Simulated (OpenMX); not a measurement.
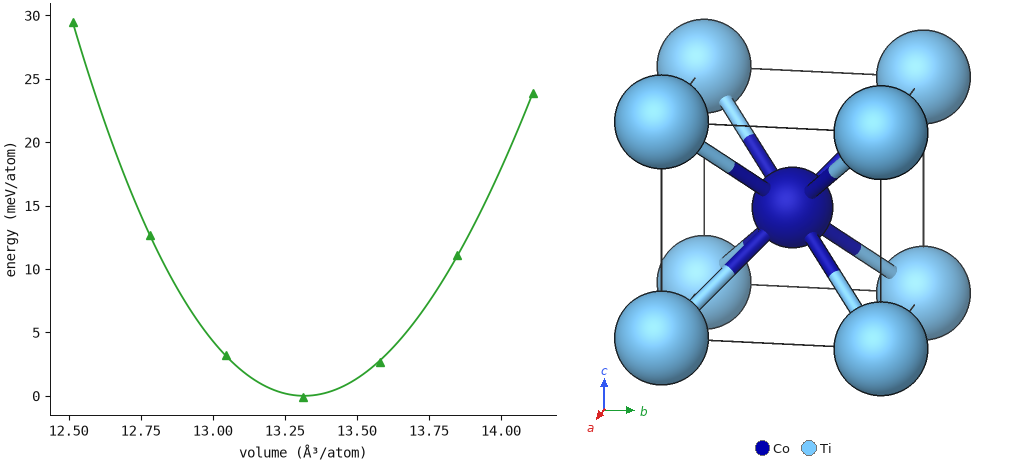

Plotted: energy against volume for TiCo, space group Pm-3m (No. 221). The conventional cell is drawn beside the plot.

Cell as given: a = 2.986 Å, b = 2.986 Å, c = 2.986 Å, α = 90.00°, β = 90.00°, γ = 90.00°; 2 atoms.

Method: DFT in numerical atomic orbitals with pseudopotentials, collinear spins; energies at scaled volumes of the given cell, shape and fractions fixed, counted from the fit's minimum, third-order Birch-Murnaghan fit (OpenMX 3.8.5). Level: PBE, collinear spin.

- k mesh: 9×9×9
- occupations: Fermi–Dirac
- smearing width: 0.05 eV
- potentials: OpenMX 2013 PBE set
- program settings: basis quick, basis files Co Co6.0H-s2p2d1, basis files Ti Ti7.0-s2p2d1, grid cutoff 6802.85 eV, grid points 40-40-40

Tabulate the plotted points.

```tsv
volume (Å³/atom)	energy (meV/atom)
12.51	29.47
12.78	12.69
13.05	3.26
13.31	-0.06
13.58	2.66
13.85	11.07
14.11	23.91
```

Limits of the calculation: one d function on a transition metal.

Timing: 7 of the runs behind this (PBE single point; inputs of 2 atoms) needed 2 to 2.6 min of wall time each (median 2.2 min), on one thread of Arm Neoverse V2. Launch command: `openmx TiCo.dat -nt 1 > TiCo.std`. The hosts were shared with other jobs.
